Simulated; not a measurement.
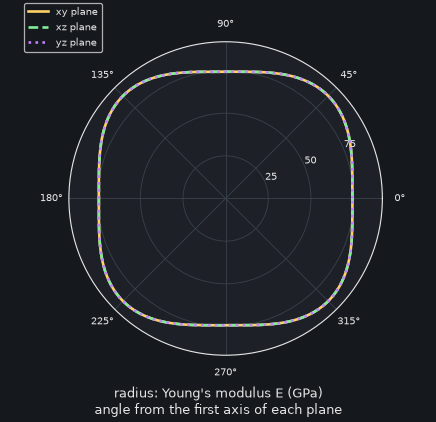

The picture above shows the Young's modulus as a function of direction in the xy, xz and yz planes.

How it was computed, with an electronic-structure code: elastic stress-strain coefficients at zero temperature from small strains of the given cell, Voigt order xx yy zz yz xz xy, Cartesian axes of the cell vectors; plane waves with PAW datasets, Γ-centred k mesh. Level: PBE, no spin polarisation.

Question: For which of these solids was it computed?
A. SiO₂, C2/m (No. 12), 9.0 Å³/atom, ions relaxed
B. Sr₃SnO, Pm-3m (No. 221), 27.7 Å³/atom, ions relaxed
C. ZrO₂, P4_2/nmc (No. 137), 11.5 Å³/atom, ions relaxed

Answer: B, Sr₃SnO: E along x, y, z: 74.3, 74.3, 74.3 GPa. The others give: SiO₂, E along x, y, z: 267, 391, 417 GPa; ZrO₂, E along x, y, z: 202, 202, 238 GPa.

For Sr₃SnO, limits of the calculation: metal sensitive to the k mesh.

Cost: 3 timed runs behind this (PBE elastic-constant; inputs of 5 to 9 atoms) took 54 s to 16 min of wall time each, on one thread of various Intel Xeon processors. The hosts were shared with other jobs. The program was a development build.
